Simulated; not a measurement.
System: PRu, space group Pnma (No. 62).

Structure:
```
CELL_PARAMETERS angstrom
5.55163 0.00000 0.00000
0.00000 3.15702 0.00000
0.00000 0.00000 6.20245
ATOMIC_POSITIONS crystal
P 0.69079 0.25000 0.06414
P 0.30921 0.75000 0.93586
P 0.19079 0.25000 0.43586
P 0.80921 0.75000 0.56414
Ru 0.49111 0.25000 0.70632
Ru 0.50889 0.75000 0.29368
Ru 0.99111 0.25000 0.79368
Ru 0.00889 0.75000 0.20632
```

Computed with an electronic-structure code: third-order Birch-Murnaghan fit to density functional energies at scaled volumes of the given relaxed cell, shape and atoms relaxed at each volume (as far as symmetry leaves them free); energies count from the fitted minimum; plane waves with PAW datasets, Γ-centred k mesh. Level: PBE, no spin polarisation.

```json
{"setting": "wave cutoff", "value": "420 eV"}
{"setting": "k mesh", "value": "6×12×6"}
{"setting": "occupations", "value": "Gaussian"}
{"setting": "smearing width", "value": "0.1 eV"}
```

What does the calculation give for the energy above the minimum and pressure against volume? The volume takes the values 11.958, 12.366, 12.773, 13.181, 13.588, 13.996, 14.404, 14.947 Å³/atom.

A third-order Birch–Murnaghan fit gives V0 = 13.59 Å³/atom, B0 = 195 GPa and B′ = 5.8. The energy above the minimum is 158.7 meV/atom at volume 11.958 Å³/atom and 66.7 meV/atom at 14.947 Å³/atom; the lowest computed point is at volume 13.588 Å³/atom (−0.1 meV/atom). The pressure falls from 35.69 GPa at volume 11.958 Å³/atom to −13.95 GPa at 14.947 Å³/atom, and changes sign near 13.59 Å³/atom. The solid is metallic at every point.

```tsv
volume (Å³/atom)	energy above the minimum (meV/atom)	pressure (GPa)
11.958	158.7	35.69
12.366	83.0	24.23
12.773	34.1	14.60
13.181	7.7	6.58
13.588	-0.1	0.00
13.996	7.1	-5.31
14.404	26.4	-9.56
14.947	66.7	-13.95
```

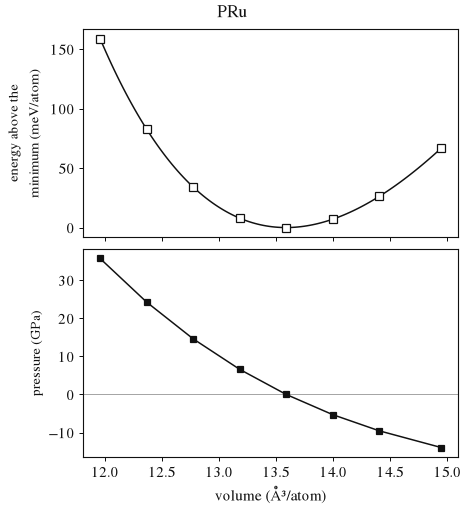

Wall-clock times with 8 atoms in the input, where recorded: PBE fixed-volume relaxation (7 runs), 78 s to 1.9 min each; PBE cell relaxation, 1.9 min. They ran on 2 threads of Intel Xeon at 2.8 GHz (Skylake/Cascade Lake). Launch command: `dft run input.yaml --threads 2 --pin off --max-ram 5120MiB --backend cpu --events-out ev --progress --plain --runs-dir out`. The times give a sense of scale, and aren't a controlled comparison. The hosts were shared, and the program was a development build.
